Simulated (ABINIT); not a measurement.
## Geometry relaxation, with input and output: SnTe (part 2 of 2)

SnTe (Fm-3m, 2 atoms in the cell); Kohn-Sham DFT of a periodic cell, PBEsol, PseudoDojo NC SR PBEsol v0.4.1 standard, no spin polarisation (ABINIT 10.8.3); cutoff 1088.46 eV, 5×5×5 k-mesh, fermi-dirac of 0.05 eV. The structure derives from an entry of the Crystallography Open Database.

Geometry of the input (Å; fractional positions):
```
0.0000  3.1509  3.1509
3.1509  0.0000  3.1509
3.1509  3.1509  0.0000
Te 0.5000  0.5000  0.5000
Sn 0.0000  0.0000  0.0000
```

## What the program printed, continued
```
--- !ResultsGS
iteration_state: {dtset: 1, itime: 2, icycle: 1, }
comment   : Summary of ground state results
lattice_vectors:
- [  0.0000000,   5.9523538,   5.9523538, ]
- [  5.9523538,   0.0000000,   5.9523538, ]
- [  5.9523538,   5.9523538,   0.0000000, ]
lattice_lengths: [   8.41790,    8.41790,    8.41790, ]
lattice_angles: [ 60.000,  60.000,  60.000, ] # degrees, (23, 13, 12)
lattice_volume:   4.2178993E+02
convergence: {deltae: -2.942E-11, res2:  1.059E-13, residm:  1.106E-12, diffor: null, }
etotal    :  -1.83330693E+02
entropy   :   0.00000000E+00
fermie    :   1.99679270E-01
cartesian_stress_tensor: # hartree/bohr^3
- [  9.12292649E-06,   0.00000000E+00,   0.00000000E+00, ]
- [  0.00000000E+00,   9.12292649E-06,   0.00000000E+00, ]
- [  0.00000000E+00,   0.00000000E+00,   9.12292649E-06, ]
pressure_GPa:  -2.6841E-01
xred      :
- [  5.0000E-01,   5.0000E-01,   5.0000E-01, Te]
- [  0.0000E+00,   0.0000E+00,   0.0000E+00, Sn]
cartesian_forces: # hartree/bohr
- [ -0.00000000E+00,  -0.00000000E+00,  -0.00000000E+00, ]
- [ -0.00000000E+00,  -0.00000000E+00,  -0.00000000E+00, ]
force_length_stats: {min:   0.00000000E+00, max:   0.00000000E+00, mean:   0.00000000E+00, }
...

 Integrated electronic density in atomic spheres:
 ------------------------------------------------
 Atom  Sphere_radius  Integrated_density
    1        2.00000         11.94498666
    2        2.00000         10.53540204

---OUTPUT-----------------------------------------------------------------------

 Cartesian coordinates (xcart) [bohr]
  5.95235379779686E+00  5.95235379779686E+00  5.95235379779686E+00
  0.00000000000000E+00  0.00000000000000E+00  0.00000000000000E+00
 Reduced coordinates (xred)
  5.00000000000000E-01  5.00000000000000E-01  5.00000000000000E-01
  0.00000000000000E+00  0.00000000000000E+00  0.00000000000000E+00
 Cartesian forces (fcart) [Ha/bohr]; max,rms= 0.00000E+00 0.00000E+00 (free atoms)
 -0.00000000000000E+00 -0.00000000000000E+00 -0.00000000000000E+00
 -0.00000000000000E+00 -0.00000000000000E+00 -0.00000000000000E+00
 Gradient of E wrt nuclear positions in reduced coordinates (gred)
  0.00000000000000E+00  0.00000000000000E+00  0.00000000000000E+00
  0.00000000000000E+00  0.00000000000000E+00  0.00000000000000E+00
 Scale of Primitive Cell (acell) [bohr]
  8.41789946888732E+00  8.41789946888732E+00  8.41789946888732E+00
 Real space primitive translations (rprimd) [bohr]
  0.00000000000000E+00  5.95235379779686E+00  5.95235379779686E+00
  5.95235379779686E+00  0.00000000000000E+00  5.95235379779686E+00
  5.95235379779686E+00  5.95235379779686E+00  0.00000000000000E+00
 Unitary Cell Volume (ucvol) [Bohr^3]=  4.21789929776100E+02
 Angles (23,13,12)= [degrees]
  6.00000000000000E+01  6.00000000000000E+01  6.00000000000000E+01
 Lengths [Bohr]
  8.41789946888732E+00  8.41789946888732E+00  8.41789946888732E+00
 Stress tensor in cartesian coordinates (strten) [Ha/bohr^3]
  9.12292648870550E-06  0.00000000000000E+00  0.00000000000000E+00
  0.00000000000000E+00  9.12292648870376E-06  0.00000000000000E+00
  0.00000000000000E+00  0.00000000000000E+00  9.12292648870897E-06
 Total energy (etotal) [Ha]= -1.83330693313847E+02

 Difference of energy with previous step (new-old):
           Absolute (Ha)=-3.96051E-06
           Relative     =-2.16031E-08

--- Iteration: ( 3/50) Internal Cycle: (1/1)
--------------------------------------------------------------------------------

---SELF-CONSISTENT-FIELD CONVERGENCE--------------------------------------------

--- !BeginCycle
iteration_state: {dtset: 1, itime: 3, icycle: 1, }
solver: {iscf: 7, nstep: 80, nline: 4, wfoptalg: 0, }
tolerances: {tolvrs: 1.00E-12, }
...

     iter   Etot(hartree)      deltaE(h)  residm     vres2
 ETOT  1  -183.32990308271    -1.833E+02 1.587E-07 1.160E+01
 ETOT  2  -183.33065205561    -7.490E-04 3.764E-08 7.818E-01
 ETOT  3  -183.33070176876    -4.971E-05 1.197E-06 6.224E-02
 ETOT  4  -183.33070460009    -2.831E-06 1.351E-07 1.195E-03
 ETOT  5  -183.33070464875    -4.867E-08 2.911E-08 1.026E-04
 ETOT  6  -183.33070465552    -6.771E-09 3.839E-09 1.609E-06
 ETOT  7  -183.33070465560    -7.219E-11 1.301E-09 2.706E-08
 ETOT  8  -183.33070465562    -1.899E-11 1.372E-10 4.647E-10
 ETOT  9  -183.33070465562    -1.165E-12 4.219E-11 3.522E-12
 ETOT 10  -183.33070465560     1.754E-11 4.534E-12 6.454E-15

 At SCF step   10       vres2   =  6.45E-15 < tolvrs=  1.00E-12 =>converged.

 Cartesian components of stress tensor (hartree/bohr^3)
  sigma(1 1)= -8.79616698E-08  sigma(3 2)=  0.00000000E+00
  sigma(2 2)= -8.79616698E-08  sigma(3 1)=  0.00000000E+00
  sigma(3 3)= -8.79616698E-08  sigma(2 1)=  0.00000000E+00

--- !ResultsGS
iteration_state: {dtset: 1, itime: 3, icycle: 1, }
comment   : Summary of ground state results
lattice_vectors:
- [  0.0000000,   5.9405979,   5.9405979, ]
- [  5.9405979,   0.0000000,   5.9405979, ]
- [  5.9405979,   5.9405979,   0.0000000, ]
lattice_lengths: [   8.40127,    8.40127,    8.40127, ]
lattice_angles: [ 60.000,  60.000,  60.000, ] # degrees, (23, 13, 12)
lattice_volume:   4.1929575E+02
convergence: {deltae:  1.754E-11, res2:  6.454E-15, residm:  4.534E-12, diffor: null, }
etotal    :  -1.83330705E+02
entropy   :   0.00000000E+00
fermie    :   2.02186628E-01
cartesian_stress_tensor: # hartree/bohr^3
- [ -8.79616698E-08,   0.00000000E+00,   0.00000000E+00, ]
- [  0.00000000E+00,  -8.79616698E-08,   0.00000000E+00, ]
- [  0.00000000E+00,   0.00000000E+00,  -8.79616698E-08, ]
pressure_GPa:   2.5879E-03
xred      :
- [  5.0000E-01,   5.0000E-01,   5.0000E-01, Te]
- [  0.0000E+00,   0.0000E+00,   0.0000E+00, Sn]
cartesian_forces: # hartree/bohr
- [ -0.00000000E+00,  -0.00000000E+00,  -0.00000000E+00, ]
- [ -0.00000000E+00,  -0.00000000E+00,  -0.00000000E+00, ]
force_length_stats: {min:   0.00000000E+00, max:   0.00000000E+00, mean:   0.00000000E+00, }
...

 Integrated electronic density in atomic spheres:
 ------------------------------------------------
 Atom  Sphere_radius  Integrated_density
    1        2.00000         11.95057690
    2        2.00000         10.54006071

---OUTPUT-----------------------------------------------------------------------

 Cartesian coordinates (xcart) [bohr]
  5.94059788525868E+00  5.94059788525868E+00  5.94059788525868E+00
  0.00000000000000E+00  0.00000000000000E+00  0.00000000000000E+00
 Reduced coordinates (xred)
  5.00000000000000E-01  5.00000000000000E-01  5.00000000000000E-01
  0.00000000000000E+00  0.00000000000000E+00  0.00000000000000E+00
 Cartesian forces (fcart) [Ha/bohr]; max,rms= 0.00000E+00 0.00000E+00 (free atoms)
 -0.00000000000000E+00 -0.00000000000000E+00 -0.00000000000000E+00
 -0.00000000000000E+00 -0.00000000000000E+00 -0.00000000000000E+00
 Gradient of E wrt nuclear positions in reduced coordinates (gred)
  0.00000000000000E+00  0.00000000000000E+00  0.00000000000000E+00
  0.00000000000000E+00  0.00000000000000E+00  0.00000000000000E+00
 Scale of Primitive Cell (acell) [bohr]
  8.40127409793775E+00  8.40127409793775E+00  8.40127409793775E+00
 Real space primitive translations (rprimd) [bohr]
  0.00000000000000E+00  5.94059788525868E+00  5.94059788525868E+00
  5.94059788525868E+00  0.00000000000000E+00  5.94059788525868E+00
  5.94059788525868E+00  5.94059788525868E+00  0.00000000000000E+00
 Unitary Cell Volume (ucvol) [Bohr^3]=  4.19295754006422E+02
 Angles (23,13,12)= [degrees]
  6.00000000000000E+01  6.00000000000000E+01  6.00000000000000E+01
 Lengths [Bohr]
  8.40127409793775E+00  8.40127409793775E+00  8.40127409793775E+00
 Stress tensor in cartesian coordinates (strten) [Ha/bohr^3]
 -8.79616698264141E-08  0.00000000000000E+00  0.00000000000000E+00
  0.00000000000000E+00 -8.79616698246793E-08  0.00000000000000E+00
  0.00000000000000E+00  0.00000000000000E+00 -8.79616698177405E-08
 Total energy (etotal) [Ha]= -1.83330704655599E+02

 Difference of energy with previous step (new-old):
           Absolute (Ha)=-1.13418E-05
           Relative     =-6.18650E-08

 At Broyd/MD step   3, gradients are converged :
  max grad (force/stress) = 8.7962E-06 < tolmxf= 2.0000E-05 ha/bohr (free atoms)

================================================================================

 ----iterations are completed or convergence reached----

 Mean square residual over all n,k,spin=   23.865E-15; max=  45.342E-13
 reduced coordinates (array xred) for    2 atoms
       0.500000000000      0.500000000000      0.500000000000
       0.000000000000      0.000000000000      0.000000000000
 rms dE/dt=  0.0000E+00; max dE/dt=  0.0000E+00; dE/dt below (all hartree)
    1       0.000000000000      0.000000000000      0.000000000000
    2       0.000000000000      0.000000000000      0.000000000000

 cartesian coordinates (angstrom) at end:
    1      3.14362901788477     3.14362901788477     3.14362901788477
    2      0.00000000000000     0.00000000000000     0.00000000000000

 cartesian forces (hartree/bohr) at end:
    1     -0.00000000000000    -0.00000000000000    -0.00000000000000
    2     -0.00000000000000    -0.00000000000000    -0.00000000000000
 frms,max,avg= 0.0000000E+00 0.0000000E+00   0.000E+00  0.000E+00  0.000E+00 h/b

 cartesian forces (eV/Angstrom) at end:
    1     -0.00000000000000    -0.00000000000000    -0.00000000000000
    2     -0.00000000000000    -0.00000000000000    -0.00000000000000
 frms,max,avg= 0.0000000E+00 0.0000000E+00   0.000E+00  0.000E+00  0.000E+00 e/A
 length scales=  8.401274097938  8.401274097938  8.401274097938 bohr
              =  4.445762792162  4.445762792162  4.445762792162 angstroms
 Fermi (or HOMO) energy (hartree) =   0.20219   Average Vxc (hartree)=  -0.37264
 Eigenvalues (hartree) for nkpt=  10  k points:
 kpt#   1, nband= 19, wtk=  0.00800, kpt=  0.0000  0.0000  0.0000 (reduced coord)
  -1.16305   -1.16305   -1.16289   -1.16289   -1.16289   -0.60308   -0.60308   -0.60286
  -0.60286   -0.60286   -0.27433    0.02614    0.12015    0.12015    0.12015    0.32304
   0.32304    0.32304    0.37293
      occupation numbers for kpt#   1
   2.00000    2.00000    2.00000    2.00000    2.00000    2.00000    2.00000    2.00000
   2.00000    2.00000    2.00000    2.00000    2.00000    2.00000    2.00000    0.00000
   0.00000    0.00000    0.00000
 prteigrs : prtvol=0 or 1, do not print more k-points.

--- !EnergyTerms
iteration_state     : {dtset: 1, itime: 3, icycle: 1, }
comment             : Components of total free energy in Hartree
kinetic             :  1.03785354242732E+02
hartree             :  4.41949205757392E+01
xc                  : -4.61866805014691E+01
Ewald energy        : -1.07756746011416E+02
psp_core            :  4.95635738624476E+00
local_psp           : -1.30530596579571E+02
non_local_psp       : -5.17933119782579E+01
internal            : -1.83330702865998E+02
'-kT*entropy'       : -1.78960085743940E-06
total_energy        : -1.83330704655599E+02
total_energy_eV     : -4.98868261513136E+03
band_energy         : -1.76807993046058E+01
...

 Cartesian components of stress tensor (hartree/bohr^3)
  sigma(1 1)= -8.79616698E-08  sigma(3 2)=  0.00000000E+00
  sigma(2 2)= -8.79616698E-08  sigma(3 1)=  0.00000000E+00
  sigma(3 3)= -8.79616698E-08  sigma(2 1)=  0.00000000E+00

-Cartesian components of stress tensor (GPa)         [Pressure=  2.5879E-03 GPa]
- sigma(1 1)= -2.58792167E-03  sigma(3 2)=  0.00000000E+00
- sigma(2 2)= -2.58792167E-03  sigma(3 1)=  0.00000000E+00
- sigma(3 3)= -2.58792167E-03  sigma(2 1)=  0.00000000E+00

== END DATASET(S) ==============================================================
================================================================================

 -outvars: echo values of variables after computation  --------
            acell      8.4012740979E+00  8.4012740979E+00  8.4012740979E+00 Bohr
           etotal     -1.8333070466E+02
            fcart     -0.0000000000E+00 -0.0000000000E+00 -0.0000000000E+00
                      -0.0000000000E+00 -0.0000000000E+00 -0.0000000000E+00
            rprim      0.0000000000E+00  7.0710678119E-01  7.0710678119E-01
                       7.0710678119E-01  0.0000000000E+00  7.0710678119E-01
                       7.0710678119E-01  7.0710678119E-01  0.0000000000E+00
           strten     -8.7961669826E-08 -8.7961669825E-08 -8.7961669818E-08
                       0.0000000000E+00  0.0000000000E+00  0.0000000000E+00
           xangst      3.1436290179E+00  3.1436290179E+00  3.1436290179E+00
                       0.0000000000E+00  0.0000000000E+00  0.0000000000E+00
             xred      5.0000000000E-01  5.0000000000E-01  5.0000000000E-01
                       0.0000000000E+00  0.0000000000E+00  0.0000000000E+00
 Calculation completed.
```

## Trajectory as extended XYZ (Å, eV, eV/Å), 3 frames, from step=0 to step=2
```
2
Lattice="0.0000 3.1509 3.1509 3.1509 0.0000 3.1509 3.1509 3.1509 0.0000" Properties=species:S:1:pos:R:3:forces:R:3 step=0 energy=-4988.68220
Te    3.1509    3.1509    3.1509    0.0000   0.0000   0.0000
Sn    0.0000    0.0000    0.0000    0.0000   0.0000   0.0000
2
Lattice="0.0000 3.1498 3.1498 3.1498 0.0000 3.1498 3.1498 3.1498 0.0000" Properties=species:S:1:pos:R:3:forces:R:3 step=1 energy=-4988.68231
Te    3.1498    3.1498    3.1498    0.0000   0.0000   0.0000
Sn    0.0000    0.0000    0.0000    0.0000   0.0000   0.0000
2
Lattice="0.0000 3.1436 3.1436 3.1436 0.0000 3.1436 3.1436 3.1436 0.0000" Properties=species:S:1:pos:R:3:forces:R:3 step=2 energy=-4988.68261
Te    3.1436    3.1436    3.1436    0.0000   0.0000   0.0000
Sn    0.0000    0.0000    0.0000    0.0000   0.0000   0.0000
```

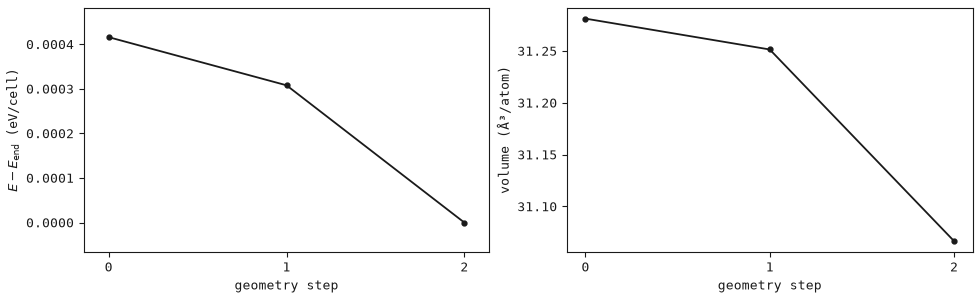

Figure 1. Progress of the relaxation, step by step (steps are counted from 0). The atoms keep their places relative to the cell (all moves are under 0.005 Å). Cell: a = b = c 6.302 → 6.287 Å (−0.2 %). Volume −0.7 %. Among the contacts that change: Te1–Sn2 3.151 → 3.144 Å. The space group stays Fm-3m (No. 225). After 2 geometry steps the energy has fallen by 0.4 meV per cell of the calculation. All forces vanish by symmetry, so only the cell relaxes. (Atoms are counted from 1 in the order of the input.)

Command: `abinit run.abi > log 2>&1`.
